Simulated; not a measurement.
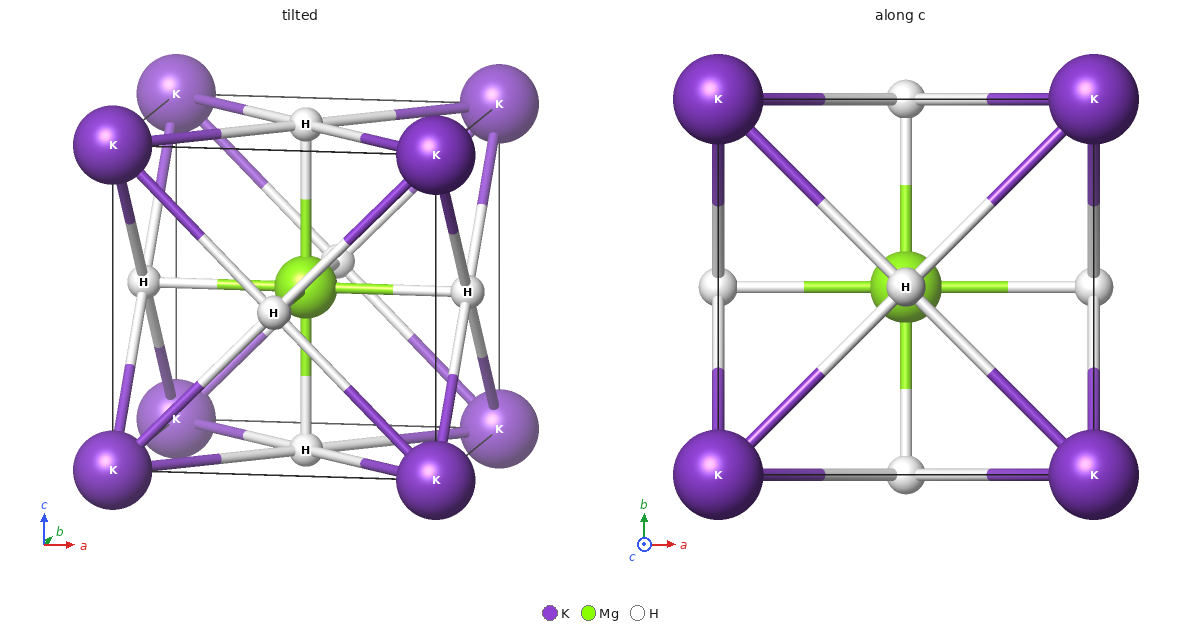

Drawn in the ball-and-stick manner and seen slightly off an axis and along the c axis. The wireframe shows the conventional unit cell.

Bond cut-offs: H–K up to 3.14 Å, H–Mg up to 2.34 Å (cut-off distances).

Count the atoms and give the formula.

KMgH3. The cell holds 1 K, 1 Mg, 3 H, counting shared atoms by their share.

State the space group and its number.

Pm-3m (No. 221), with K on 1a, Mg on 1b and H on 3c.

Identify the structure type.

Cubic perovskite.

How far does the bonding extend?

The bonds build a three-dimensional framework.

Starting structure: a structure as deposited in the Crystallography Open Database. Earlier steps of the study may have refined or changed the cell and positions. An electronic-structure calculation with the program was run on it.

Run time: the PBEsol single point behind this (5 atoms in its input) took 1 s on one thread (processor not recorded). The program was a development build.
